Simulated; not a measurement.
System: TiO.

```
CELL_PARAMETERS angstrom
4.98909 0.00000 0.00000
-2.49454 4.32068 0.00000
0.00000 0.00000 2.87331
ATOMIC_POSITIONS crystal
Ti 0.00000 0.00000 0.00000
Ti 0.33333 0.66667 0.50000
Ti 0.66667 0.33333 0.50000
O 0.00000 0.39444 0.00000
O 0.39444 0.00000 0.00000
O 0.60556 0.60556 0.00000
```

Space group P-62m; a cell that goes back to a database of computed crystals (as listed there, or changed since), not necessarily the ambient phase; computed pressure about 8 GPa in this cell.

These are results of Kohn-Sham DFT of a periodic cell, RPBE, built-in PAW, not measurements.

**What will maps of the valence pseudo-density and electron localisation function show?**

Ti–O (1.97 Å): ρ at the midpoint is about 0.68 e/Å³; the ELF peaks at about 0.85 in the valence shell of O, 0.6 Å from its nucleus, and is about 0.20 at the midpoint (no localised pair shows between them).
Ti–Ti (2.87 Å): the density is about 0.22 e/Å³ at the midpoint; the ELF is about 0.35 at the midpoint.
The ELF has a maximum of about 0.80 in the space between the atoms, 1.9 Å from four Ti atoms, on no atom or two-centre bond.

**Does the calculation make it a metal, or give it a gap?**

It has no gap at the Fermi level in this calculation; for some compounds with open d or f shells that is a failure of the functional, or of the magnetic order tried, and not a property.

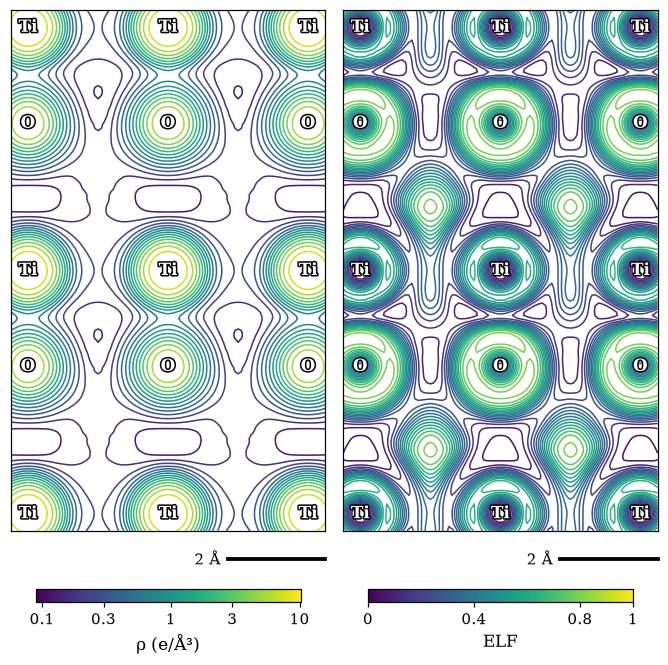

Computed valence pseudo-density and electron localisation function on the (11̄0) plane of the conventional cell, in this order. 

Core electrons are frozen (PAW), and the valence fields are smoothed inside the atomic spheres.

Cost: the RPBE single point behind this (6 atoms in its input) took 3.7 s on 2 threads of Arm Neoverse V2, with a peak memory of 0.34 GiB. Launch command: `dft run input.yaml --threads 2 --pin off --max-ram 5632MiB --backend cpu --events-out ev --progress --plain --runs-dir out`. The host was shared, so the time is rough. The program was a development build.
